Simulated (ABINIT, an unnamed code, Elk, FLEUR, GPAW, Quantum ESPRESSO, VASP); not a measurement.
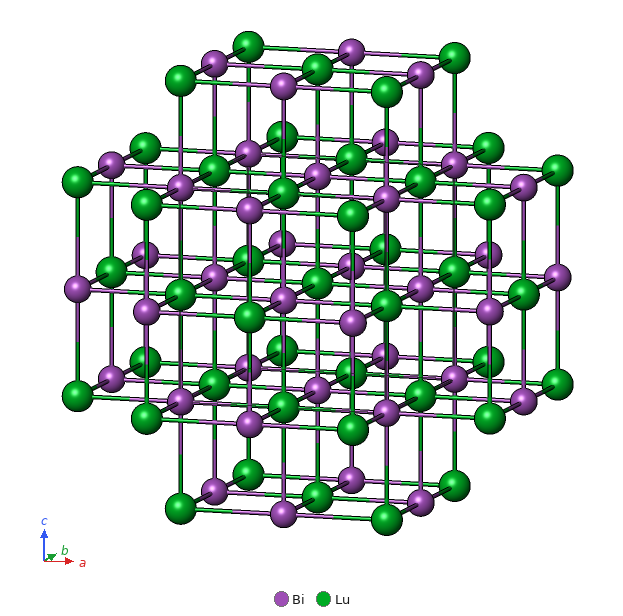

LuBi, rock salt (NaCl type), space group Fm-3m (No. 225), a = 6.204 Å, b = 6.204 Å, c = 6.204 Å, α = 90.00°, β = 90.00°, γ = 90.00° (29.85 Å³/atom). Figure: ball-and-stick view slightly off an axis. Lines trace the edges of the conventional unit cell. Bonds that leave the box are completed with the atoms at their other ends. The cell is a structure listed in the Materials Project. It needn't be the stable form of this composition.

The cell was scaled uniformly, at fixed shape and fractional positions, in eight programs or potential sets. Alike in all runs: functional PBE; k mesh 8 × 8 × 8 on the run's cell of 2 atoms; occupations fermi-dirac, width 0.05 eV; no spin polarisation; no spin-orbit coupling.

Energies from Elk (all-electron):

```tsv
volume (Å³/atom)	E − E(lowest point) (meV/atom)
28.057	34.03
28.654	17.91
29.251	7.27
29.848	1.39
30.445	0.00
31.042	2.54
31.639	8.68
```

Q: Fit a third-order Birch-Murnaghan equation of state to these points.

A: V0 = 30.35 Å³/atom (a0 = 6.239 Å), B0 = 55.0 GPa and B0′ = 4.2. V0 lies 1.7 % above the volume of the cell as given.

The same fit in all programs:

| program | V0 (Å³/atom) | a0 (Å) | B0 (GPa) | B0′ |
| --- | --- | --- | --- | --- |
| Elk (all-electron) | 30.35 | 6.239 | 55.0 | 4.2 |
| unnamed-code LAPW (all-electron) | 30.33 | 6.237 | 55.2 | 4.1 |
| Quantum ESPRESSO (SSSP 1.3 efficiency) | 30.31 | 6.236 | 55.3 | 4.2 |
| ABINIT (JTH PAW PBE v2.0) | 30.31 | 6.236 | 56.0 | 4.0 |
| GPAW (PAW data 1.2.1) | ? | ? | ? | ? |
| VASP (PBE potentials, release 64 Bi_d, Lu) | 30.40 | 6.242 | 55.3 | 4.1 |
| unnamed code (unnamed-code PAW soft_1) | 30.33 | 6.237 | 55.1 | 4.1 |
| FLEUR (all-electron) | 30.35 | 6.238 | 55.1 | 4.2 |

Q: Estimate the row of GPAW (PAW data 1.2.1).

A: V0 = 30.34 Å³/atom, a0 = 6.238 Å, B0 = 55.5 GPa and B0′ = 4.2. The other rows span 30.31 to 30.40 Å³/atom and 55.0 to 56.0 GPa.

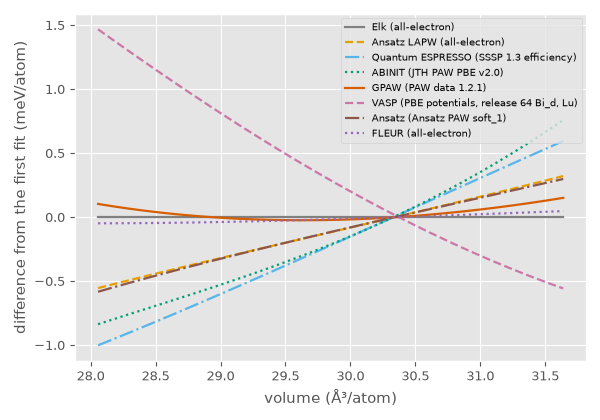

Each fitted curve, counted from its own minimum, less that of Elk (all-electron). With one functional throughout, the spread comes from potentials, basis sets and numerical settings; B0′ is uncertain by a few tenths over so narrow a range.

Notes on single rows: GPAW (PAW data 1.2.1): one-centre terms of the f shell are cut off.

Caveat: spin-orbit coupling matters for Bi, in volumes and forces too.

Wall times with 2 atoms in the input: PBE equation of state in the unnamed code (2 runs), 18 s to 1.8 min each on one thread. Each time covers all that its run computed. The hosts were shared with other jobs. The unnamed code was a development build. Quantum ESPRESSO was version 7.5.
